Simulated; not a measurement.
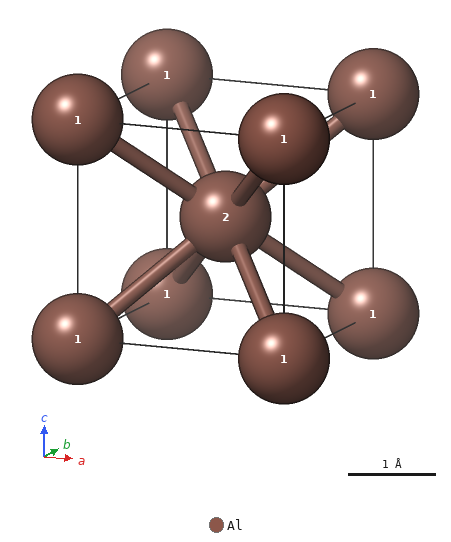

Fig. 1: The structure (ball-and-stick view of the cell of the calculation, seen slightly off an axis; atoms are numbered from 1 in the order of the input). Near neighbours in the crystal (not all of them lie inside the picture): Al has 8 Al at 2.26 Å.

## Al: single-point calculation

The run: single-point calculation of Al (2 atoms in the cell). Method and program: DFT PBE, scalar-relativistic, plane waves, PAW, no spin polarisation.

The structure was made by swapping elements on the sites of another compound; it need not be a known phase. It belongs to a series of runs on one base structure; here: Cr -> Al on all its sites. Figures and captions count atoms from 1; the log counts them from 0 in places.

### Log
```
Engine: dft, x86_64-unknown-linux-gnu
Pseudopotentials: kind: paw
Pseudopotential: Al, paw, valence charge 3, recommended cutoff 420 eV (normal), Al.paw
Functional definition: PBE
  parameter kappa = 0.804
  parameter beta = 0.06672455060314922
  exchange = pbe_x(kappa = kappa, mu = beta*pi^2/3)
  correlation = pbe_c(beta = beta)
Crystal: 2 atoms, lattice volume = 17.805 Å³
Basis set: ecut = 420 eV, 365 PW (Γ), exchange–correlation on 36×36×36 points (8 copies of the dense FFT grid, shifted against one another)
Bands: 7, of which v1, the nominal top of the filled ones, is band 3 counted from 1 (2 counted from 0)
Symmetry: 96 space group operations
Space group: Im-3m (ITA 229), of the structure as read, at distance tolerance 2.6e-5 Å
k-points: 35 of 512
Non-local potential: Al, projectors of the file, l = 0: 2, l = 1: 2, l = 2: 1
PAW form: soft (Blöchl's): semilocal exchange-correlation on the pseudo side does not see the compensation charge
PAW one-centre angular grid: Al, 110 points (default); XC on 64 Gauss nodes
Initial density: superposition of atomic densities (neutral atoms: chi_scale 0, normalization atom), corrected by the library's trained network
Initial wavefunctions: pseudopotential atomic-orbital guess
Functional: x = pbe(κ = 0.804, μ = 0.2195149727645171), c = pbe(β = 0.06672455060314922)
SCF iter   1: F=—  HF=-1069.837400 eV  |F-HF|=—  |Δ(HF+E_count)|=         —  Δρ=2.12e-3  dr2=4.06e-4  ethr=1.77e-3  ⟨swp⟩=5.3  Hψ=2007  notcnv=0
preconditioner: auto → none  [metal: Δε(μ)=0.071 eV  Ē_g=13.025 eV  σ=0.100 eV  W_gap=0.38  n_scr=0 (ndim 8)  ℏωp=21.6 eV  f_vac=0.000  D(μ)=1.35/eV (n_scr^D=18)]
SCF iter   2: F=—  HF=-1069.837745 eV  |F-HF|=—  |Δ(HF+E_count)|=   3.45e-4  Δρ=1.07e-3  dr2=1.02e-4  ethr=6.77e-6  ⟨swp⟩=1.9  Hψ=576  notcnv=0  defer=1
SCF iter   3: F=—  HF=-1069.837861 eV  |F-HF|=—  |Δ(HF+E_count)|=   1.16e-4  Δρ=2.06e-5  dr2=3.76e-8  ethr=1.70e-6  ⟨swp⟩=2.2  Hψ=331  notcnv=0  defer=1
SCF iter   4: F=—  HF=-1069.837455 eV  |F-HF|=—  |Δ(HF+E_count)|=   4.07e-4  Δρ=8.49e-6  dr2=5.38e-9  ethr=6.27e-10  ⟨swp⟩=4.8  Hψ=1528  notcnv=0
iter 5 did not close the SCF: its close was put off for the readings that it lacked (scf_convergence_deferred on its scf_iter line)
SCF iter   5: F=-1069.837455 eV  HF=-1069.837455 eV  |F-HF|=8.64e-12  |Δ(HF+E_count)|=   5.70e-9  Δρ=1.53e-6  dr2=1.83e-10  ethr=8.97e-11  ⟨swp⟩=2.1  Hψ=345  notcnv=0
SCF iter   6: F=-1069.837455 eV  HF=-1069.837455 eV  |F-HF|=0.00e0  |Δ(HF+E_count)|=  9.09e-13  Δρ=3.53e-7  dr2=9.76e-12  ethr=3.05e-12  ⟨swp⟩=1.2  Hψ=612  notcnv=0
SCF 1 converged in 6 iterations: F = -1069.837455 eV  dr2 = 9.76e-12
  greatest PAW one-centre occupation: 0.543 electrons in one spin orbital (limit 2), on the Al atom at site 1 (counted from 0), in its partial waves of l = 0
```

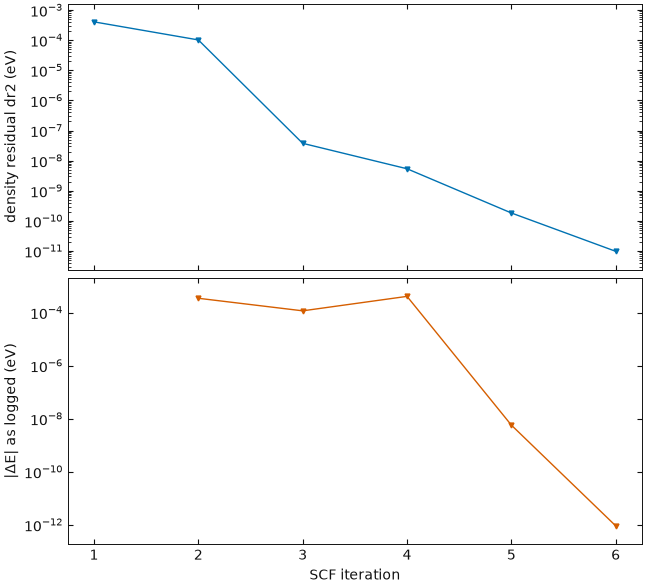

Fig. 2: Convergence of the self-consistent field: density residual dr2 and size of the energy change against the SCF iteration. The residual falls at every step.

```
SCF converged after 6 iterations
Free energy (F): -1069.837455 eV
Harris-Foulkes:  -1069.837455 eV  (|F-HF|=0.00e0)
Internal energy: -1069.830703 eV  (E = F + TS)
E sigma→0 (E₀):  -1069.834079 eV
Entropy (-TS):   -0.006751 eV (-3.376 meV/atom)
Fermi energy:    16.308494 eV
--- Per-component energies (eV) ---
  E_band       = 58.605003
  E_kinetic    = 70.964168
  E_local      = 39.258737  (includes V_loc(G=0)·N_el)
  E_nonlocal   = 26.878450
  E_hartree    = 0.922677
  E_xc         = -88.941656
  E_vxc        = -69.976708  (∫ρ·V_xc dr)
  E_paw        = -938.297409  (= ΣΔE_a)
  E_vpaw       = -10.364990  (= ΣTr[D̂ρ^β])
  E_aug_tail   = -0.000007  (compensation charges beyond the density's cutoff)
  E_ewald      = -180.615663
  E_smearing   = -0.006751  (= −TS)
  E_closure    = 0.000000  (closes the sum)
  Σ components = -1069.837455   (vs F -1069.837455, Δ=0.00e0)
--- Forces (eV/Å), atoms counted from 1 ---
  atom   1  Al     0.00000000    -0.00000000     0.00000000
  atom   2  Al    -0.00000000    -0.00000000    -0.00000000
  max |Σ_I F_I| component: 3.43e-31 eV/Å
--- Stress (GPa, compression-positive) ---
      170.137089       0.000000       0.000000
       -0.000000     170.137089      -0.000000
        0.000000       0.000000     170.137089
  P = ⅓ Tr σ = 170.1371 GPa (1701.371 kbar)
--- Band table (eV; the first three rows and the last of 35) ---
  k-point 0: bands = ["0.1313", "17.7023", "17.7023", "19.8390", "19.8390", "19.8390", "32.0388"]
  k-point 1: bands = ["0.4678", "14.8370", "18.0426", "20.0784", "20.0784", "22.6067", "31.8264"]
  k-point 2: bands = ["1.4677", "11.3099", "19.0631", "20.8021", "20.8021", "25.8382", "28.8080"]
  k-point 34: bands = ["13.9417", "13.9417", "13.9417", "13.9417", "13.9417", "13.9417", "21.5983"]
```

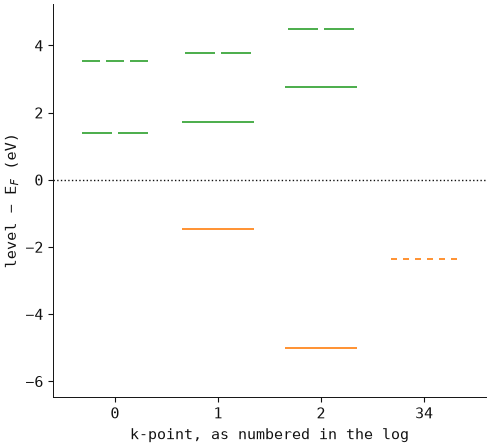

Fig. 3: Kohn–Sham levels near the Fermi level (dotted) at the few k-points that the log prints; levels within 0.02 eV of each other stand side by side. The system is metallic on the full mesh.

The run was set up as follows.

### Input
```yaml
crystal:
  lattice:
    - [2.6112521782, 0.0, 0.0]
    - [0.0, 2.6112521782, 0.0]
    - [0.0, 0.0, 2.6112521782]
  atoms:
    - { symbol: Al, position: [0.0, 0.0, 0.0] }
    - { symbol: Al, position: [0.5, 0.5, 0.5] }
basis:
  ecutwfc: 420
kpoints:
  mp_grid: { grid: [8, 8, 8] }
hamiltonian:
  xc: pbe
scf:
  occupations: { method: gaussian, width: 0.1 }
output:
  forces: true
  stress: true
  eigenvalues: true
```

Run as:
```bash
dft run input.yaml --threads 1 --pin off --max-ram 2560MiB --backend cpu --events-out ev --progress --plain --runs-dir out
```

### Summary

| quantity | value |
| --- | --- |
| outcome | converged |
| space group (tolerance 0.01 Å) | Im-3m (229) |
| electrons treated | 6 |
| free energy | −1069.8375 eV |
| Fermi energy | 16.308 eV |
| gap on the k-point mesh | none (metallic) |
| pressure | 170.14 GPa |
| largest force (length of the vector) | under 0.001 eV/Å |
| hardware | 1 thread of Intel Xeon @ 2.50GHz (Skylake/Cascade Lake), 192 GiB of memory available, shared host |
| wall time | 0.68 s |
| peak memory | 0.3 GiB |

### Notes

The cell is under a pressure of 170 GPa at this level, so it is not at its volume of zero pressure.
